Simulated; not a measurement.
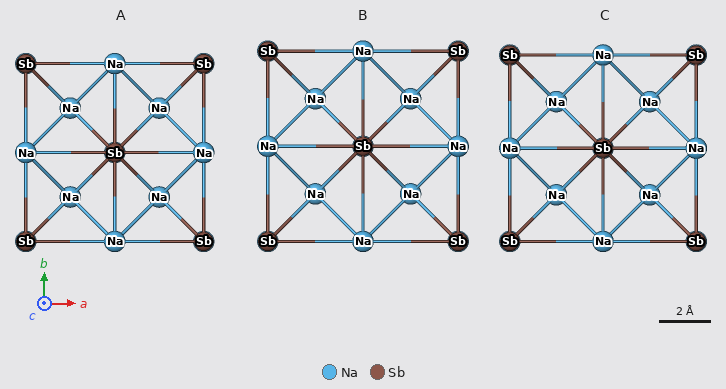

3 geometries from one relaxation of a crystal of Na3Sb (set up in Fm-3m) (coarse preliminary run), in shuffled order. The picture is a ball-and-stick view of the conventional cell (4 times the calculation's cell), seen along the c axis. Lengths and directions refer to the drawn axes.

Case: Li replaced by Na, relaxed.

Method: DFT PBE, scalar-relativistic, plane waves, PAW. Set-up: plane-wave cutoff 420 eV; k-point mesh 6 × 6 × 6; occupations gaussian; smearing width 0.1 eV; no spin polarisation; cell and atoms relaxed; force threshold 0.0325 eV/Å; at most 70 steps.

Question: Order the frames from highest to lowest energy.

Answer: A, C, B. They are steps 0, 1, 4, at +90.9 meV per atom, +8.6 meV per atom relative to the last. The atoms keep their places relative to the cell (all moves are under 0.005 Å). The volume changes by +22.5 %, with a = b = c 7.030 → 7.522 Å (+7.0 %). Among the contacts that change: Na–Sb 3.515 → 3.761 Å, Na–Na 3.044 → 3.257 Å, Na–Sb 3.044 → 3.257 Å. The space group stays Fm-3m (No. 225). Over 3 accepted moves (4 points after the start) the energy falls by 90.9 meV per atom. All forces vanish by symmetry, so only the cell relaxes. Pressure: 6.96 GPa at the start and 0.11 GPa at the end. At 1 point the geometry stayed and the basis and grid were re-selected for the new cell (energy shift of 0.8 meV per atom at most each time). The run took 4.9 s on 2 threads of Arm Neoverse V2, on a shared host, peak memory 0.37 GiB.
